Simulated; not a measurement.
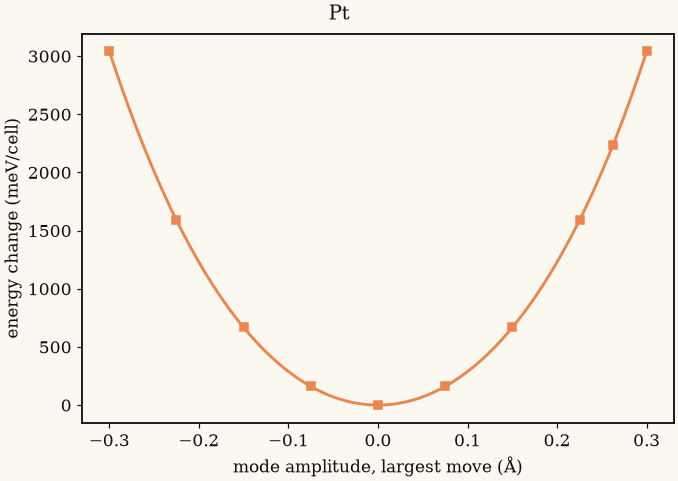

The picture above shows the energy change against mode amplitude for Pt, space group Fm-3m (No. 225).

Starting cell:
```yaml
crystal:
  lattice:
    - [0.00000, -1.95903, -1.95903]
    - [-1.95903, 0.00000, -1.95903]
    - [1.95903, 1.95903, -3.91806]
  atoms:
    - { symbol: Pt, position: [0.50000, 0.50000, 0.50000] }
    - { symbol: Pt, position: [0.00000, 0.00000, 0.00000] }
```

Displacement pattern for amplitude 1 (x, y, z for each atom, in the order of the cell):
```
atom      x      y      z
 Pt1   0.58   0.58  -0.58
 Pt2  -0.58  -0.58   0.58
```

Computed with an electronic-structure code: a normal mode of the cell frozen into a crystal at growing amplitude, by plane-wave density functional theory with PAW datasets, free energies less that of the undisturbed cell, pressure positive in compression; scalar-relativistic. Level: PBEsol, no spin polarisation.

wave cutoff 420 eV; k mesh 24×24×26; occupations Gaussian; smearing width 0.15 eV; k shift (0, 0, 0) (mesh steps); start relaxed.

The points at mode amplitude −0.225, −0.075, 0.15 and 0.3 follow from computed ones by symmetry.

From this curve and the settings, what does the calculation give for the force along the mode and pressure at the same points?

The force along the mode falls from 23.8 eV/Å at mode amplitude −0.3000 Å to −23.8 eV/Å at 0.3000 Å, and changes sign near 0.000 Å. The pressure goes from 68.4 GPa at mode amplitude −0.3000 Å to 68.4 GPa at 0.3000 Å, not monotonically, with a low of 0.1 GPa at 0.0000 Å.

```tsv
mode amplitude, largest move (Å)	force along the mode (eV/Å)	pressure (GPa)
-0.3000	23.8	68.4
-0.2250	15.5	37.3
-0.1500	9.3	16.2
-0.0750	4.3	4.0
0.0000	0.0	0.1
0.0750	-4.3	4.0
0.1500	-9.3	16.2
0.2250	-15.5	37.3
0.2625	-19.2	51.5
0.3000	-23.8	68.4
```

Timing: 6 of the runs behind this (PBEsol single point; inputs of 2 atoms) needed 40 to 70 s of wall time each (median 52 s), on 2 threads of Intel Xeon Platinum 8375C (Ice Lake). Launch command: `dft run input.yaml --threads 2 --pin off --max-ram 5120MiB --backend cpu --events-out ev --progress --plain --runs-dir out`. The hosts were shared with other jobs. The program was a development build.
